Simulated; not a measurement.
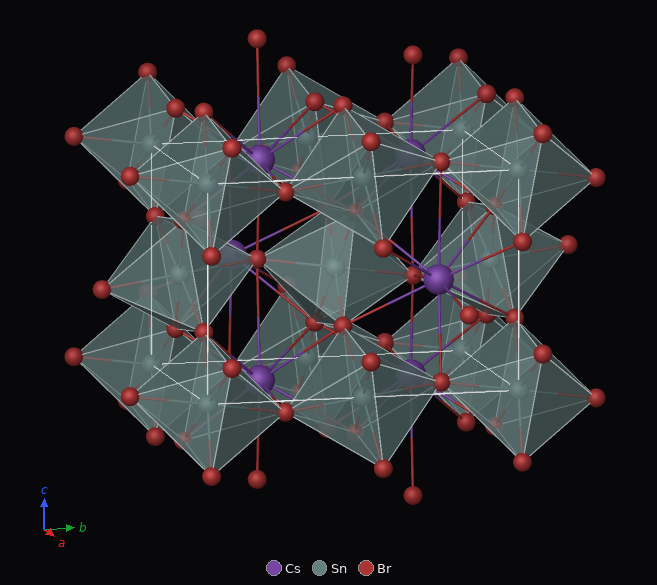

An orthographic polyhedral view of the structure, slightly off an axis. Lines trace the edges of the conventional unit cell. Some neighbours outside the box are added.

CsSnBr3, space group Pnma (No. 62), a = 8.248 Å, b = 11.663 Å, c = 8.144 Å, α = 90.00°, β = 90.00°, γ = 90.00°. It goes back to a structure listed in the Materials Project. Earlier steps of the study may have refined or changed the cell and positions. It was run through an electronic-structure code as a DFT input.

This one geometry was computed with an electronic-structure code (DFT, plane waves, PAW) at five levels of theory: PBE with spin-orbit coupling, r2SCAN, PBE, HSE06 and PBE0. It was relaxed beforehand with r2SCAN.

How does the band gap change with the level of theory?

Answer. PBE with spin-orbit coupling: a gap of 0.49 eV, direct; PBE: a gap of 0.81 eV, direct; r2SCAN: a gap of 1.00 eV, direct; HSE06: a gap of 1.29 eV, direct; PBE0: a gap of 1.90 eV, direct.

Collect the results in a table.

Answer.
| level | cutoff (eV) | k-mesh of the run's cell | gap (eV) | pressure (GPa) |
| --- | --- | --- | --- | --- |
| PBE with spin-orbit coupling | 420 | 4×2×4 | 0.49 | 0.7 |
| r2SCAN | 500 | 4×2×4 | 1.00 | 0.0 |
| PBE | 420 | 4×2×4 | 0.81 | 0.7 |
| HSE06 | 420 | 2×2×2 | 1.29 | 0.4 |
| PBE0 | 420 | 2×2×2 | 1.90 | 0.4 |

Gaps are taken on the k-mesh, the band path or extra points of each run.

Timing: 5 timed runs behind this (inputs of 20 atoms) took 8.4 s to 2.5 min of wall time each (median 22 s), on one NVIDIA H100 GPU, with 2 threads of AMD EPYC 7R13 (Zen 3). Among them: r2SCAN single point, 8.4 s; PBE band structure, 12 s; HSE06 single point, 2.3 min; PBE0 single point, 2.5 min. Each time covers all that its run computed. The hosts were shared, and the program was a development build.
